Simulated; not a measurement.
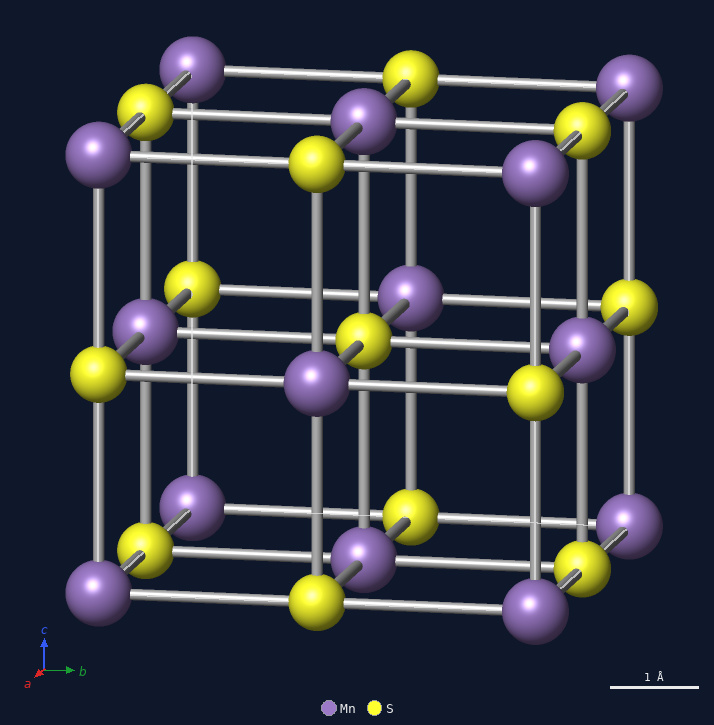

Shown here is a ball-and-stick view of the crystal, taken slightly off an axis. Atoms at the boundary of the conventional unit cell (the box) are drawn once for each face, edge or corner they touch.

Edges and angles: a = 5.10 Å, b = 5.10 Å, c = 5.10 Å, α = 90.00°, β = 90.00°, γ = 90.00°.

Bonding distances used: Mn–S up to 3.17 Å (cut-off distances).

Q: What is the chemical formula?

A: MnS. The cell holds 4 Mn, 4 S, counting shared atoms by their share.

Q: Identify the Bravais lattice.

A: Face-centred cubic.

Q: Give the prototype.

A: Rock salt (NaCl type).

Q: How far does the bonding extend?

A: The bonds build a three-dimensional framework.

The initial geometry was a structure as deposited in the Crystallography Open Database. Relaxation method: unnamed code, DFT PBE, scalar-relativistic, plane waves, PAW.

Time and hardware: a run of the PBE cell relaxation behind this (2 atoms in its input) needed 12 s (wall time) on 2 threads of AMD EPYC 9R14 (Zen 4), with a peak memory of 0.48 GiB. The host was shared with other jobs. The program was a development build.
